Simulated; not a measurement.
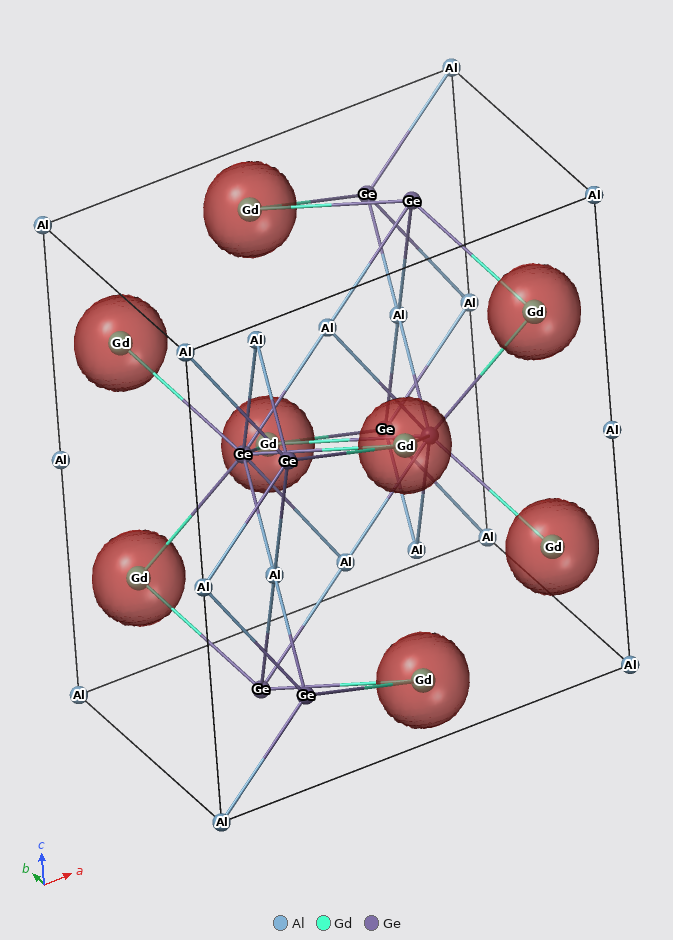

The picture shows: GdAlGe. Isosurfaces of the spin density at +0.4 (red) and −0.4 e/Å³ (blue), seen slightly off an axis. Sticks mark near contacts.

Space group Cmcm; a structure from a database of computed crystals, not necessarily the ambient phase; spin-polarised.

Computed with an electronic-structure code, DFT PBE, scalar-relativistic, plane waves, PAW.

Core electrons are frozen (PAW), and the valence fields are smoothed inside the atomic spheres.

Question: Which atoms carry the moments, and with what signs?

Answer: The spin density sits on Gd: +6.9 μB (×8) in one cell of 24 atoms: parallel moments (a ferromagnetic arrangement) in this solution. The cell of the calculation (24 atoms) carries 55.8 μB of net spin moment. Only one sign reaches the isovalue.

Time and hardware: the PBE single point behind this (24 atoms in its input) took 51 s of wall time on 8 threads of Arm Neoverse V2, with a peak memory of 4.6 GiB. The host was shared with other jobs. The program was a development build.
